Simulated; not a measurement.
Start from this file.

```cif
data_structure
_symmetry_space_group_name_H-M 'P m'
_symmetry_Int_Tables_number 6
_cell_length_a 3.8969
_cell_length_b 3.3156
_cell_length_c 5.7090
_cell_angle_alpha 90.000
_cell_angle_beta 94.295
_cell_angle_gamma 90.000
_cell_volume 73.56
loop_
_atom_site_label
_atom_site_type_symbol
_atom_site_symmetry_multiplicity
_atom_site_Wyckoff_symbol
_atom_site_fract_x
_atom_site_fract_y
_atom_site_fract_z
_atom_site_occupancy
Sn1 Sn 1 a 0.52617 0.00000 0.76621 1
Sn2 Sn 1 b 0.02617 0.50000 0.23379 1
O1 O 1 a 0.72383 0.00000 0.11464 1
O2 O 1 b 0.22383 0.50000 0.88536 1
```

Characterise the structure given above.

Answer. Chemical formula SnO. It takes space group Pm (No. 6) on a primitive monoclinic lattice. The cell holds 4 atoms (2 Sn, 2 O), Z = 2. Sn is linked to three O in a trigonal pyramidal arrangement at 2.08 to 2.19 Å. The O atoms are each bonded to three Sn at 2.08 to 2.19 Å. The contacts within bonding distance build SnO layers parallel to (001).

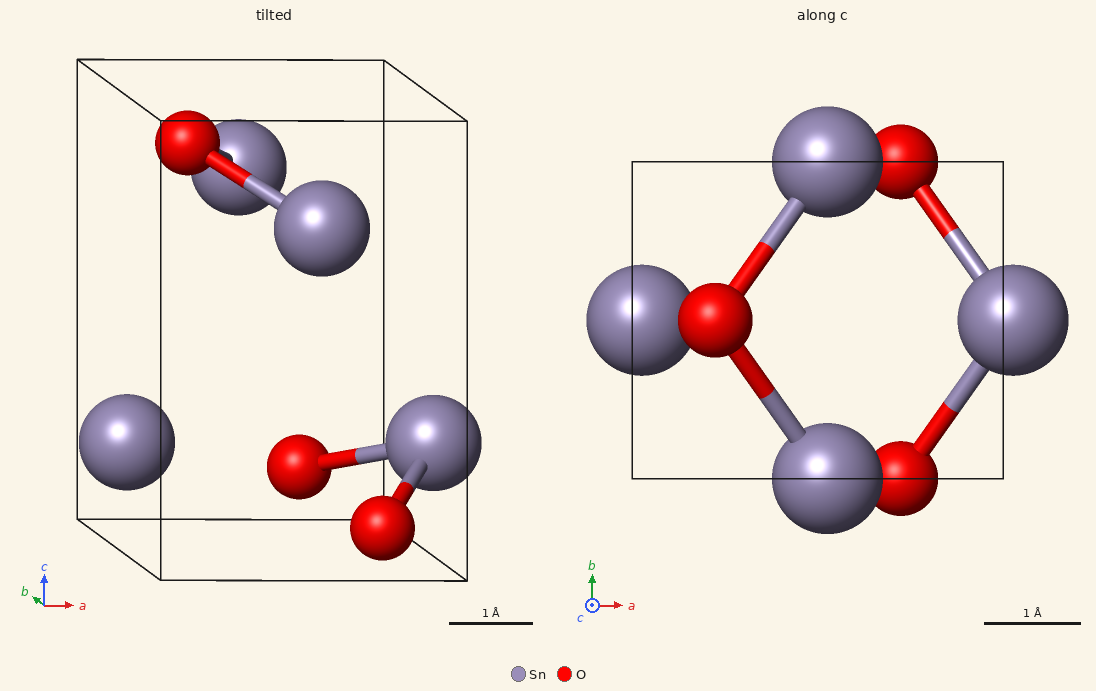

The image is a ball-and-stick drawing of a crystal, viewed slightly off an axis and along the c axis. The conventional unit cell is outlined; an atom on or near a face, edge or corner is repeated at each equivalent position. Colours: tin purple, oxygen red.

Starting structure: a structure listed in the Materials Project. The cell was then strained or its atoms displaced on purpose. It was run through an electronic-structure code as a DFT input.

The PBEsol single point behind this (4 atoms in its input) took 14 s of wall time on one thread (processor not recorded). The program was a development build.
